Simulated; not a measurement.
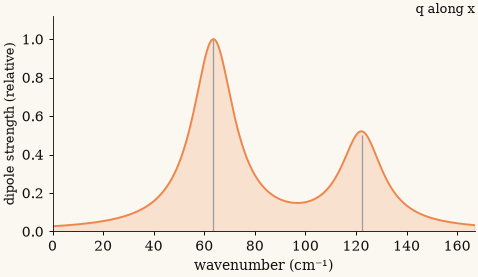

Plotted: polar optical modes, transverse and longitudinal, approaching the zone centre along x for TlBr, space group Pm-3m (No. 221). Lines are broadened by Lorentzians of 20 cm⁻¹ full width; the spectrum is scaled to its strongest line.

Starting cell:
```yaml
crystal:
  lattice:
    - [3.84494, 0.00000, 0.00000]
    - [0.00000, 3.84494, 0.00000]
    - [0.00000, 0.00000, 3.84494]
  atoms:
    - { symbol: Tl, position: [0.00000, 0.00000, 0.00000] }
    - { symbol: Br, position: [0.50000, 0.50000, 0.50000] }
```

Method: optical phonons of an insulator on the approach to the zone centre along x, y and z with the field of polar modes, imaginary frequencies are negative; plane waves with PAW datasets. Level: PBE with D3(BJ), no spin polarisation.

wave cutoff 420 eV; k mesh 8×8×8; occupations fixed; pressure 3 GPa.

> Which of the stronger lines are transverse and which longitudinal?

The transverse (TO, twofold) lines lie at 63.6 and the longitudinal (LO) ones at 122.2 cm⁻¹, the same along x, y and z by the cubic symmetry.

Note: response not fully shown to be converged on the k mesh.

Cost: the PBE+D3(BJ) phonon run behind this took 75 s of wall time on one thread of Arm Neoverse N1. Launch command: `dft run input.yaml --threads 1 --pin off --max-ram 1228MiB --backend cpu --events-out ev --progress --plain --runs-dir out`. The host was shared, and the program was a development build.
